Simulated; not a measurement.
System: zincblende MgTe, space group F-43m (No. 216), 2 atoms in the primitive cell, relaxed with r2SCAN; cubic a = 6.466 Å. Run without spin-orbit coupling: PBE, built-in PAW set, 8×8×8 k mesh, 420 eV cutoff, Fermi-Dirac smearing of 0.02 eV. Run with it: PBE, built-in PAW set, 8×8×8 k mesh, 420 eV cutoff, fixed occupations. Neither carries moments.

Without spin-orbit coupling the direct gaps are 2.42 eV at Γ and 3.63 eV at L.

**What does spin-orbit coupling change near the gap?**

The threefold valence top at Γ (six states with spin) splits into a fourfold level on top and a twofold one 0.84 eV below it, the split-off level. The vertical gap goes from 2.42 to 2.15 eV at Γ and from 3.63 to 3.39 eV at L. A third of the splitting is 0.28 eV, which accounts for the change at Γ: the fourfold level rises by about that much. The smallest gap over all k points computed narrows from 2.42 eV (valence top at Γ, conduction bottom at Γ) to 2.15 eV.

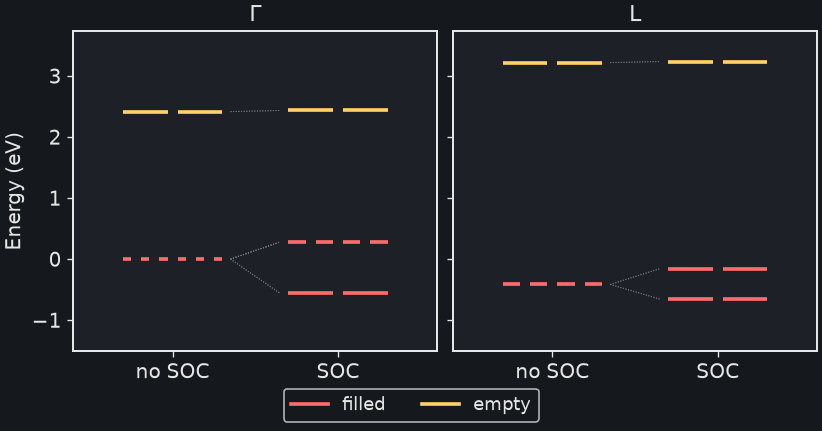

Levels at Γ and L, each bar one state with spin counted. Zero is the valence top without spin-orbit coupling, and the two sets are aligned on the mean of the six top valence states at Γ.

LDA, GGA and most meta-GGA functionals understate gaps. The usual form of MgTe is wurtzite or NiAs-type.

Of two timed runs behind this (inputs of 2 atoms), the shorter took 3.2 s of wall time and the longer 21 s, on 2 threads of Arm Neoverse N1 or Arm Neoverse V2. For example: PBE band structure, 3.2 s. Launch command: `dft run input.yaml --threads 2 --pin off --max-ram 2211MiB --backend cpu --events-out ev --progress --plain --runs-dir out`. The hosts were shared with other jobs. The program was a development build.
